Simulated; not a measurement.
Given this structure:

```cif
data_structure
_symmetry_space_group_name_H-M 'P 63/m m c'
_symmetry_Int_Tables_number 194
_cell_length_a 2.8614
_cell_length_b 2.8614
_cell_length_c 4.8193
_cell_angle_alpha 90.000
_cell_angle_beta 90.000
_cell_angle_gamma 120.000
_cell_volume 34.17
loop_
_atom_site_label
_atom_site_type_symbol
_atom_site_symmetry_multiplicity
_atom_site_Wyckoff_symbol
_atom_site_fract_x
_atom_site_fract_y
_atom_site_fract_z
_atom_site_occupancy
Ir1 Ir 2 c 0.66667 0.33333 0.75000 1
```

Say what kind of structure these coordinates give.

The element is iridium. The lattice is primitive hexagonal and the space group P6_3/mmc (No. 194). The structure is of the kind named hexagonal close-packed (Mg type). The cell holds two atoms. About every Ir there are twelve Ir in an anticuboctahedral arrangement at 2.86 to 2.92 Å. The bonds build a three-dimensional framework.

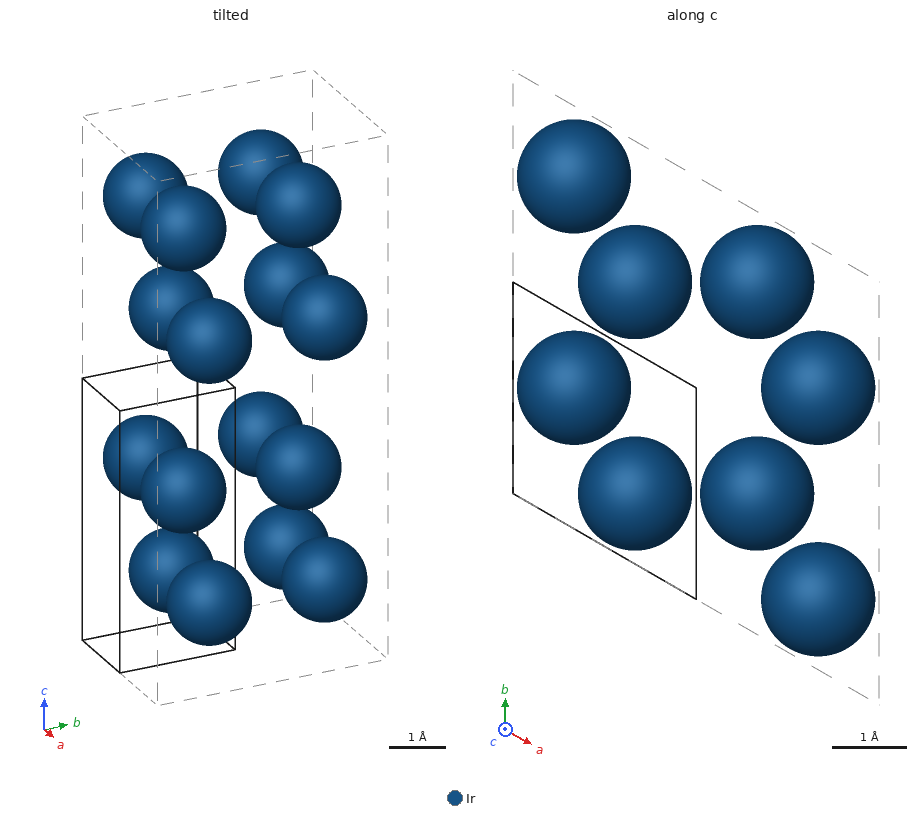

Spheres-only drawing of the structure, looking slightly off an axis and along the c axis. The picture spans 2×2×2 cells, one conventional unit cell being drawn with solid lines. Colours: iridium blue.

It derives from a structure listed in the Materials Project. The cell was then strained or its atoms displaced on purpose. It was run through an electronic-structure code as a DFT input.

At this level of theory the cell isn't at rest (stretched, at -36 GPa), so its distances can differ from those at equilibrium, the more so the softer the solid.

Timing: the PBE single point behind this (2 atoms in its input) took 15 s (wall time) on one thread of AMD EPYC (Zen 3), with a peak memory of 0.43 GiB. The command was `dft run input.yaml --threads 1 --pin off --max-ram 2560MiB --backend cpu --events-out ev --progress --plain --runs-dir out`. The host was shared, so the time is rough. The program was a development build.
